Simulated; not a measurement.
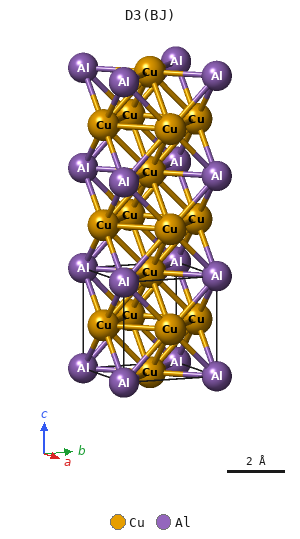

Crystalline AlCu3 (set up in Pm-3m), relaxed (cell and atoms) with several dispersion corrections. The picture shows the result with D3(BJ). A ball-and-stick model of the cell of the calculation, repeated 1 × 1 × 3 with one cell outlined, seen slightly off an axis.

Computed with an electronic-structure code: PBEsol, built-in PAW. (plane-wave cutoff 420 eV; k-point mesh 7 × 7 × 7; occupations fermi-dirac; smearing width 0.05 eV; no spin polarisation; cell and atoms relaxed; force threshold 0.01 eV/Å)

```json
{"dispersion correction": "D3(BJ)", "volume (Å³/atom)": "11.465", "a (Å)": "3.579"}
{"dispersion correction": "D4", "volume (Å³/atom)": "11.690", "a (Å)": "3.603"}
{"dispersion correction": "none", "volume (Å³/atom)": "11.971", "a (Å)": "3.631"}
{"dispersion correction": "D3(BJ)-ATM", "volume (Å³/atom)": "?", "a (Å)": "?"}
```

Estimate the missing row from the others, and compare with the calculation.

Answer. With D3(BJ)-ATM the volume falls between D3(BJ) (11.465) and D4 (11.690). The calculation gives 11.592 Å³/atom (a = 3.593 Å). In order of volume: D3(BJ) < D3(BJ)-ATM < D4 < none; the spread is 4.4 %.

Whether another phase lies lower wasn't checked.

Timing: 4 timed runs behind this (inputs of 4 atoms) needed 5.1 to 7.5 s of wall time each, on 2 threads of Arm Neoverse V2. Of these: PBEsol cell relaxation, 5.1 s; PBEsol+D3(BJ) cell relaxation, 7 s; PBEsol+D4 cell relaxation, 7.4 s. Each time covers all that its run computed. The hosts were shared, and the program was a development build.
